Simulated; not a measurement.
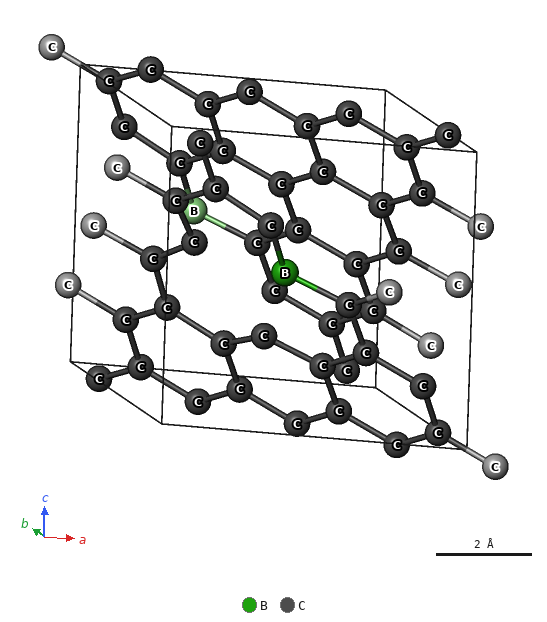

**Figure 1.** The structure as given in the input (ball-and-stick view of the cell of the calculation, seen slightly off an axis; neighbours outside the cell are drawn fainter). An atom can appear more than once, as a periodic image. Near neighbours in the periodic cell (some may lie outside the picture): B has 2 C at 1.52 Å; C has 3 C at 1.39 to 1.45 Å; C has 2 C at 1.39 to 1.41 Å; C has 1 B at 1.52 Å and 2 C at 1.40 to 1.44 Å.

BC30: nudged elastic band (part 1 of 4)

BC30 (defect cell, 31 atoms in the cell), computed with DFT PBE+D3(BJ), scalar-relativistic, plane waves, PAW, spin-polarised.

The structure derives from a Materials Project entry. It belongs to a series of runs on one base structure; here: climbing-image band for the jump of B by 1.05 A.

**The input**
```yaml
crystal:
  lattice:
    - [5.6709571555, 0.0, -3.4026574436]
    - [-2.867743478, -4.9298468454, -3.3594911955]
    - [-2.867743478, 4.9298468454, -3.3594911955]
  atoms:
    - { symbol: B, position: [0.4052840477, 0.0628084486, 0.5304569947] }
    - { symbol: C, position: [0.6680714908, 0.7987750556, 0.5424155946] }
    - { symbol: C, position: [0.9217142781, 0.5438469761, 0.5463702633] }
    - { symbol: C, position: [0.4075830654, 0.2717134741, 0.2738083755], spin: 0.16 }
    - { symbol: C, position: [0.1790018248, 0.301338708, 0.5624729186], spin: 0.16 }
    - { symbol: C, position: [0.6717934967, 0.0398356719, 0.2885679056] }
    - { symbol: C, position: [0.9204325252, 0.7910212169, 0.2945391791] }
    - { symbol: C, position: [0.414462117, 0.5369376764, 0.0397182676] }
    - { symbol: C, position: [0.1687672175, 0.5374317736, 0.2937172261] }
    - { symbol: C, position: [0.6664888039, 0.292141975, 0.0393988494] }
    - { symbol: C, position: [0.9163322323, 0.0406611308, 0.0414010999] }
    - { symbol: C, position: [0.4118570215, 0.7932406988, 0.78754283] }
    - { symbol: C, position: [0.1651557424, 0.7866142, 0.0411082082] }
    - { symbol: C, position: [0.6660422451, 0.5459604731, 0.7910642706] }
    - { symbol: C, position: [0.9159155935, 0.2936319591, 0.7930006873] }
    - { symbol: C, position: [0.1622374389, 0.0385105627, 0.7956007465] }
    - { symbol: C, position: [0.5884642612, 0.9688527448, 0.457180816] }
    - { symbol: C, position: [0.8363918953, 0.7108676359, 0.4613683171] }
    - { symbol: C, position: [0.0939495417, 0.458136991, 0.4673716041] }
    - { symbol: C, position: [0.5813152552, 0.203371655, 0.2027337564] }
    - { symbol: C, position: [0.8366339809, 0.9566668153, 0.2083010978] }
    - { symbol: C, position: [0.0859404472, 0.7036241838, 0.2109344711] }
    - { symbol: C, position: [0.5817963755, 0.4577721521, 0.9560774537] }
    - { symbol: C, position: [0.3294447039, 0.4453589834, 0.2058272351] }
    - { symbol: C, position: [0.8336359465, 0.2078940492, 0.958655985] }
    - { symbol: C, position: [0.0813641019, 0.9547718089, 0.9597999056] }
    - { symbol: C, position: [0.5824420701, 0.7124589092, 0.7074363129] }
    - { symbol: C, position: [0.3312910652, 0.7057835238, 0.9563136457] }
    - { symbol: C, position: [0.8354737291, 0.4621502689, 0.7111472021] }
    - { symbol: C, position: [0.0852130231, 0.2107284721, 0.7137471324] }
    - { symbol: C, position: [0.3221331989, 0.9587204076, 0.7035502496] }
basis:
  ecutwfc: 420
  xc_grid: 2
kpoints:
  mp_grid: { grid: [2, 2, 2], shift: [0.5, 0.5, 0.5] }
hamiltonian:
  xc: pbe
  dispersion: d3bj
scf:
  occupations: { method: gaussian, width: 0.02 }
output:
  forces: true
magnetization:
  spin_polarized: true
neb:
  images: 3
  f_tol: 0.05
  max_iterations: 70
  order_check: false
  final_atoms:
    - { symbol: B, position: [0.3447171521, 0.1871931084, 0.4695446743] }
    - { symbol: C, position: [0.6560507554, 0.7918625144, 0.5326284437] }
    - { symbol: C, position: [0.9136081437, 0.5391324994, 0.5386318185] }
    - { symbol: C, position: [0.4278666434, 0.2912794003, 0.2964502266] }
    - { symbol: C, position: [0.161535774, 0.2811479737, 0.5428195607] }
    - { symbol: C, position: [0.6647870608, 0.0392714232, 0.2862528198] }
    - { symbol: C, position: [0.9145264466, 0.7878497717, 0.2888527677] }
    - { symbol: C, position: [0.418708789, 0.5442165001, 0.0436863145] }
    - { symbol: C, position: [0.1675581142, 0.5375413015, 0.2925638986] }
    - { symbol: C, position: [0.6686356085, 0.2952280354, 0.0402002476] }
    - { symbol: C, position: [0.9163640883, 0.0421059059, 0.0413439374] }
    - { symbol: C, position: [0.4205548953, 0.8046409031, 0.7941721299] }
    - { symbol: C, position: [0.168203627, 0.7922279071, 0.0439224321] }
    - { symbol: C, position: [0.6640594208, 0.5463756838, 0.7890655987] }
    - { symbol: C, position: [0.9133657754, 0.2933331486, 0.791698904] }
    - { symbol: C, position: [0.1686844078, 0.0466280632, 0.7972657964] }
    - { symbol: C, position: [0.5709988815, 0.9486602702, 0.4375266329] }
    - { symbol: C, position: [0.8282860504, 0.7061529849, 0.4536297876] }
    - { symbol: C, position: [0.0819285604, 0.4512252943, 0.457584566] }
    - { symbol: C, position: [0.5877623311, 0.2114892146, 0.20439942] }
    - { symbol: C, position: [0.8340845955, 0.9563680143, 0.2069992103] }
    - { symbol: C, position: [0.0839579325, 0.7040396595, 0.2089357247] }
    - { symbol: C, position: [0.5848440348, 0.4633856834, 0.9588918783] }
    - { symbol: C, position: [0.3381429881, 0.4567592812, 0.2124573944] }
    - { symbol: C, position: [0.8336674729, 0.2093388449, 0.9585988923] }
    - { symbol: C, position: [0.0835111398, 0.9578579962, 0.9606009346] }
    - { symbol: C, position: [0.5812326013, 0.7125679486, 0.7062826932] }
    - { symbol: C, position: [0.3355377841, 0.7130623496, 0.9602814421] }
    - { symbol: C, position: [0.8295674099, 0.458978848, 0.7054608369] }
    - { symbol: C, position: [0.0782062707, 0.2101643787, 0.711432169] }
    - { symbol: C, position: [0.3424165079, 0.9782864899, 0.7261902455] }
```

Run on 4 threads of Intel Xeon (Sapphire Rapids), 64 GiB of memory available, shared host.

Command:
```bash
dft run input.yaml --threads 4 --pin off --max-ram 10240MiB --backend cpu --events-out ev --progress --plain --runs-dir out
```

**Log**
```
Warning: neb: disabling space-group detection — the band's intermediate images generally break the endpoint symmetry, so no spatial operation reduces the k-mesh or symmetrises the density, except that a semilocal band can use its path's symmetry ahead of convergence; time reversal is kept, so that k and −k are solved as one point where they differ and the mesh holds both, and exact exchange and, on two spinor components, a DFT+U term hold to it where the run has them: on two components no moment then forms, and a state that bears one, which a typed moment (crystal.atoms[].spin; refused beside efield: under a hybrid functional) reaches, can lie lower, under hf by electronvolts; crystal.symmetry.detect: false (a key that needs symmetry detection or time reversal refuses this as the deck is read) with time_reversal: false beside it drops time reversal too
Engine: dft, x86_64-unknown-linux-gnu
Pseudopotentials: kind: paw
Pseudopotential: B, paw, valence charge 3, recommended cutoff 420 eV (normal), B.paw
Pseudopotential: C, paw, valence charge 4, recommended cutoff 420 eV (normal), C.paw
Functional definition: PBE
  parameter kappa = 0.804
  parameter beta = 0.06672455060314922
  exchange = pbe_x(kappa = kappa, mu = beta*pi^2/3)
  correlation = pbe_c(beta = beta)
parallel-image band execution: 3 concurrent image workers
NEB image 0
Crystal: 31 atoms, lattice volume = 284.053 Å³
Basis set: ecut = 420 eV, 5517 PW (Γ), exchange–correlation on 90×90×90 points (8 copies of the dense FFT grid, shifted against one another)
Bands: 93, of which v1, the nominal top of the filled ones, is band 62 counted from 1 (61 counted from 0)
Symmetry: 1 space group operations
k-points: 4 of 8 (time reversal used)
Non-local potential: B, projectors of the file, l = 0: 2, l = 1: 2, l = 2: 1
Non-local potential: C, projectors of the file, l = 0: 2, l = 1: 2, l = 2: 1
PAW form: soft (Blöchl's): semilocal exchange-correlation on the pseudo side does not see the compensation charge
PAW one-centre angular grid: B, 110 points (default); XC on 64 Gauss nodes
PAW one-centre angular grid: C, 110 points (default); XC on 64 Gauss nodes
Initial density: superposition of atomic densities (chi_scale 0.1, normalization cell, long waves kept (reshape's long-wave potential 0.11 eV rms))
Starting moments: Σ|m| = 0.32 μB on 2 of 31 sites
Initial wavefunctions: pseudopotential atomic-orbital guess
Functional: x = pbe(κ = 0.804, μ = 0.2195149727645171), c = pbe(β = 0.06672455060314922)
SCF iter   1: F=—  HF=-7697.889332 eV  |F-HF|=—  |Δ(HF+E_count)|=         —  Δρ=6.42e-2 (↑6.42e-2 ↓6.37e-2)  dr2=4.14e1  dr2_m=1.18e-1  M=0.999 μB ∫|m|=1.011 μB  β_m=1.00  ethr=3.10e-3  ⟨swp⟩=6.0  Hψ=3284  notcnv=0  defer=133
preconditioner: auto → Resta (q_TF=auto, 2.373 Å⁻¹)  ε∞=3.4  [insulator: Δε(μ)=0.087 eV  Ē_g=15.622 eV  σ=0.020 eV  W_gap=1.00  n_scr=74 (ndim 8)  ℏωp=24.4 eV  f_vac=0.000  D(μ)=0.13/eV (n_scr^D=0)  ε∞_Penn≈3.4]
spin=Collinear: Resta preconditioning applied to the charge; magnetization (m = ρ↑ − ρ↓) channel mixes plain (no charge-response kernel on spin).
SCF iter   2: F=—  HF=-7690.040201 eV  |F-HF|=—  |Δ(HF+E_count)|=    7.85e0  Δρ=4.47e-2 (↑4.47e-2 ↓4.41e-2)  dr2=2.02e1  dr2_m=2.23e-2  M=1.000 μB ∫|m|=1.136 μB  β_m=1.00  ethr=3.10e-3  ⟨swp⟩=2.2  Hψ=1366  notcnv=0  defer=192
SCF iter   3: F=—  HF=-7682.256319 eV  |F-HF|=—  |Δ(HF+E_count)|=    7.78e0  Δρ=7.80e-3 (↑7.80e-3 ↓7.60e-3)  dr2=6.38e-1  dr2_m=2.20e-3  M=1.000 μB ∫|m|=1.188 μB  β_m=0.30  ethr=3.10e-3  ⟨swp⟩=3.0  Hψ=1238  notcnv=0  defer=192
SCF iter   4: F=—  HF=-7682.172072 eV  |F-HF|=—  |Δ(HF+E_count)|=   8.42e-2  Δρ=4.70e-3 (↑4.70e-3 ↓4.54e-3)  dr2=1.76e-1  dr2_m=1.65e-3  M=1.000 μB ∫|m|=1.193 μB  β_m=0.30  ethr=5.19e-4  ⟨swp⟩=3.0  Hψ=1288  notcnv=0  defer=192
SCF iter   5: F=—  HF=-7682.222600 eV  |F-HF|=—  |Δ(HF+E_count)|=   5.05e-2  Δρ=2.04e-3 (↑2.04e-3 ↓2.02e-3)  dr2=3.81e-2  dr2_m=9.31e-4  M=1.000 μB ∫|m|=1.200 μB  β_m=0.30  ethr=1.43e-4  ⟨swp⟩=2.5  Hψ=966  notcnv=0  defer=192
SCF iter   6: F=—  HF=-7682.249383 eV  |F-HF|=—  |Δ(HF+E_count)|=   2.68e-2  Δρ=1.47e-3 (↑1.47e-3 ↓1.23e-3)  dr2=1.43e-2  dr2_m=9.22e-4  M=1.000 μB ∫|m|=1.205 μB  β_m=0.30  ethr=3.09e-5  ⟨swp⟩=2.8  Hψ=1110  notcnv=0  defer=192
SCF iter   7: F=—  HF=-7682.248452 eV  |F-HF|=—  |Δ(HF+E_count)|=   9.31e-4  Δρ=6.21e-4 (↑6.21e-4 ↓5.35e-4)  dr2=1.50e-3  dr2_m=4.95e-4  M=1.000 μB ∫|m|=1.212 μB  β_m=0.30  ethr=1.16e-5  ⟨swp⟩=2.0  Hψ=1050  notcnv=0  defer=192
SCF iter   8: F=—  HF=-7682.250137 eV  |F-HF|=—  |Δ(HF+E_count)|=   1.68e-3  Δρ=4.27e-4 (↑4.27e-4 ↓3.77e-4)  dr2=1.75e-4  dr2_m=3.35e-4  M=1.000 μB ∫|m|=1.217 μB  β_m=0.30  ethr=1.22e-6  ⟨swp⟩=2.0  Hψ=948  notcnv=0  defer=192
Mixer restart at iter 8: flushing history
spin-set hold released at iteration 8 (site moments contracting): the magnetisation degrees of freedom join the quasi-Newton model from the next iteration; the mixer history was flushed
SCF iter   9: F=—  HF=-7682.250535 eV  |F-HF|=—  |Δ(HF+E_count)|=   3.98e-4  Δρ=3.65e-4 (↑3.65e-4 ↓2.96e-4)  dr2=1.03e-4  dr2_m=2.37e-4  M=1.000 μB ∫|m|=1.222 μB  β_m=0.61  ethr=1.42e-7  ⟨swp⟩=2.5  Hψ=999  notcnv=0  defer=192
SCF iter  10: F=—  HF=-7682.251252 eV  |F-HF|=—  |Δ(HF+E_count)|=   7.17e-4  Δρ=9.15e-5 (↑9.15e-5 ↓8.83e-5)  dr2=1.72e-5  dr2_m=1.72e-5  M=1.000 μB ∫|m|=1.241 μB  β_m=0.69  ethr=8.35e-8  ⟨swp⟩=2.9  Hψ=1237  notcnv=0  defer=192
SCF iter  11: F=—  HF=-7682.251167 eV  |F-HF|=—  |Δ(HF+E_count)|=   8.42e-5  Δρ=6.76e-5 (↑6.76e-5 ↓3.74e-5)  dr2=1.45e-5  dr2_m=5.50e-6  M=1.000 μB ∫|m|=1.247 μB  β_m=0.78  ethr=1.40e-8  ⟨swp⟩=2.5  Hψ=1240  notcnv=0  defer=192
SCF iter  12: F=—  HF=-7682.251174 eV  |F-HF|=—  |Δ(HF+E_count)|=   6.98e-6  Δρ=1.85e-5 (↑1.85e-5 ↓1.65e-5)  dr2=1.36e-6  dr2_m=5.66e-7  M=1.000 μB ∫|m|=1.252 μB  β_m=0.79  ethr=1.18e-8  ⟨swp⟩=2.5  Hψ=1039  notcnv=0  defer=192
SCF iter  13: F=—  HF=-7682.251175 eV  |F-HF|=—  |Δ(HF+E_count)|=   9.36e-7  Δρ=7.85e-6 (↑6.06e-6 ↓7.85e-6)  dr2=6.00e-8  dr2_m=1.15e-7  M=1.000 μB ∫|m|=1.253 μB  β_m=0.89  ethr=8.13e-11  ⟨swp⟩=3.0  Hψ=2690  notcnv=0
iter 14 did not close the SCF: its close was put off for a magnetic moment that had not settled (scf_convergence_deferred on its scf_iter line)
SCF iter  14: F=-7682.251176 eV  HF=-7682.251176 eV  |F-HF|=1.99e-8  |Δ(HF+E_count)|=   2.63e-7  Δρ=3.76e-6 (↑3.76e-6 ↓1.45e-6)  dr2=4.38e-8  dr2_m=1.13e-8  M=1.000 μB ∫|m|=1.254 μB  β_m=0.84  ethr=4.88e-11  ⟨swp⟩=4.0  Hψ=2136  notcnv=0
iter 15 did not close the SCF: its close was put off for a magnetic moment that had not settled (scf_convergence_deferred on its scf_iter line)
SCF iter  15: F=-7682.251176 eV  HF=-7682.251176 eV  |F-HF|=1.19e-9  |Δ(HF+E_count)|=   1.15e-8  Δρ=1.03e-6 (↑7.41e-7 ↓1.03e-6)  dr2=1.75e-9  dr2_m=1.68e-9  M=1.000 μB ∫|m|=1.254 μB  β_m=0.92  ethr=3.56e-11  ⟨swp⟩=1.9  Hψ=2021  notcnv=0
SCF iter  16: F=-7682.251176 eV  HF=-7682.251176 eV  |F-HF|=1.35e-10  |Δ(HF+E_count)|=   3.33e-9  Δρ=4.21e-7 (↑4.21e-7 ↓3.34e-7)  dr2=3.71e-10  dr2_m=3.09e-10  M=1.000 μB ∫|m|=1.254 μB  ethr=1.42e-12  ⟨swp⟩=1.0  Hψ=1831  notcnv=0
SCF 1 converged in 16 iterations: F = -7682.251176 eV  dr2 = 3.71e-10
  greatest PAW one-centre occupation: 0.694 electrons in one spin orbital (limit 2), on the C atom at site 3 (counted from 0), in its partial waves of l = 0
NSCF: frozen V_eff on 4 k-points
NEB image 4
```
